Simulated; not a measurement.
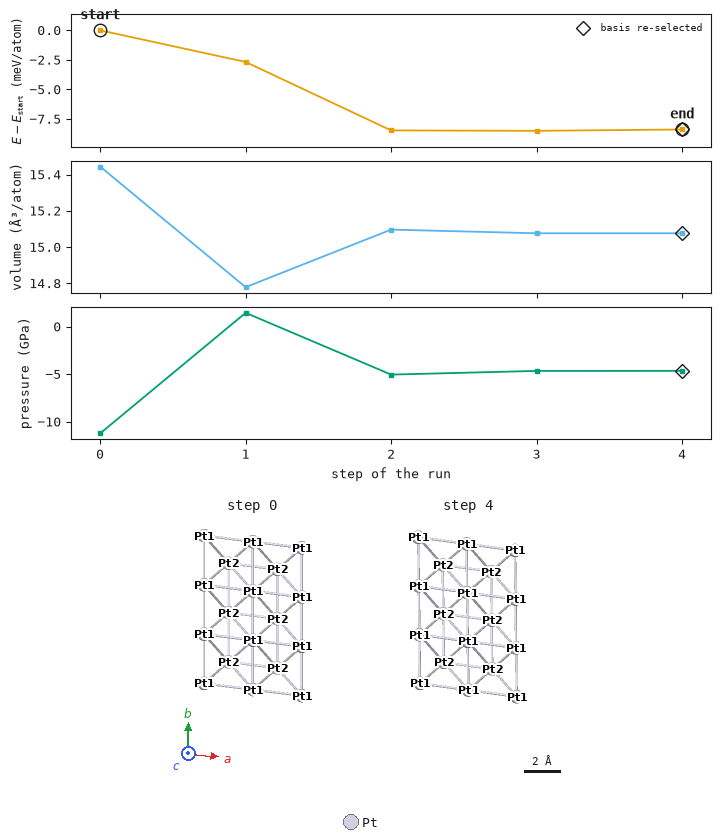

First and last geometry of a relaxation of a crystal of Pt (set up in I4/mmm), with the history of the run. The picture is a ball-and-stick view of the reduced cell, repeated 2 × 3 × 1 with one cell outlined, seen along the c axis. Lengths and directions refer to the drawn axes.

Case: film's bulk on the substrate's plane, third vector and atoms relaxed.

The calculation used DFT LDA, scalar-relativistic, plane waves, PAW. (plane-wave cutoff 420 eV; k-point mesh 9 × 9 × 19; occupations gaussian; smearing width 0.1 eV; no spin polarisation; cell relaxed at fixed a, b, gamma; force threshold 0.01 eV/Å; at most 50 steps)

### Read the history and describe the run.

It converged. The atoms keep their places relative to the cell (all moves are under 0.005 Å). Cell: a 2.748 → 2.722 Å (−1.0 %), b 2.748 → 2.718 Å (−1.1 %), c unchanged at 4.121 Å, γ 97.1° → 98.5°. Volume −2.4 %. Some distances before and after: Pt1–Pt1 2.748 → 2.722 Å. The space group, which depends on the tolerance, stays I4/mmm (No. 139). Over 3 accepted moves (4 points after the start) the energy falls by 8.4 meV per atom. All forces vanish by symmetry, so only the cell relaxes. Pressure: −11.23 GPa at the start and −4.65 GPa at the end. At 1 point the geometry stayed and the basis and grid were re-selected for the new cell (energy shift of 0.1 meV per atom at most each time).

Time and hardware: the LDA cell relaxation behind this (2 atoms in its input) needed 29 s on 4 threads of Intel Xeon at 2.7 GHz, with a peak memory of 0.57 GiB. Command: `dft run input.yaml --threads 4 --pin off --max-ram 8192MiB --backend cpu --events-out ev --progress --plain --runs-dir out`. The host was shared with other jobs. The program was a development build.
